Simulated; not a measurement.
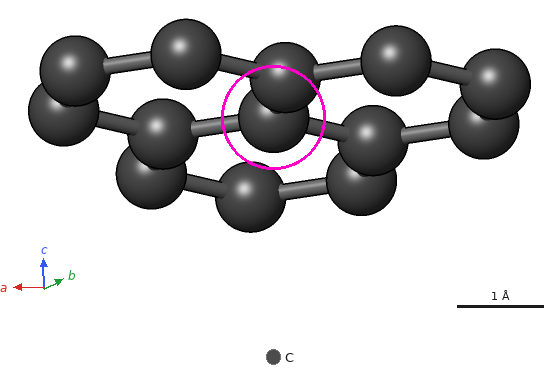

Perfect C. Style: ball-and-stick. Shown: the atoms within 3.3 Å of one point, from a free direction.

The calculation used DFT PBE+D3(BJ), scalar-relativistic, plane waves, PAW. Set-up: plane-wave cutoff 420 eV; k-point mesh 7 × 7 × 7; occupations gaussian; smearing width 0.1 eV; no spin polarisation. The cell is small and the k-mesh coarse, so the numbers are rough. The axes drawn are those of the host's conventional cell.

A carbon atom is replaced by silicon at the ringed place, in charge state 0. The supercell has 18 sites, and the atoms are relaxed at the host's cell.

Predict the relaxed surroundings of the defect.

Answer. In the host the C atom has 3 C at 1.42 Å; the Si atom ends with 3 C at 1.75 Å. Of the host's atoms, a carbon atom moves furthest from its site, by 0.30 Å. The Si atom itself moves about 1.04 Å from where it was put, the exact value depending on how a shift of the host is counted. Relaxing the atoms from the host's sites lowers the energy by 7.17 eV. At a tolerance of 0.02 Å the relaxed supercell has space group R3m.

The relaxed defect, seen from the same direction:

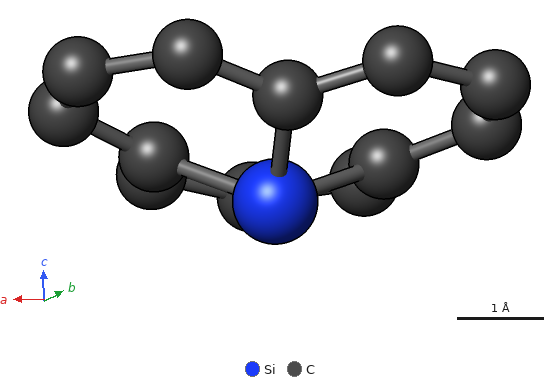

Wall times with 18 atoms in the input, where recorded: PBE+D3(BJ) single point, 6 s on 4 threads of Arm Neoverse V2; PBE+D3(BJ) relaxation, 2.4 min on 4 threads of Intel Xeon Platinum 8124M (Skylake/Cascade Lake). This isn't a like-for-like benchmark. The machines were shared, so the times are rough. The program was a development build.
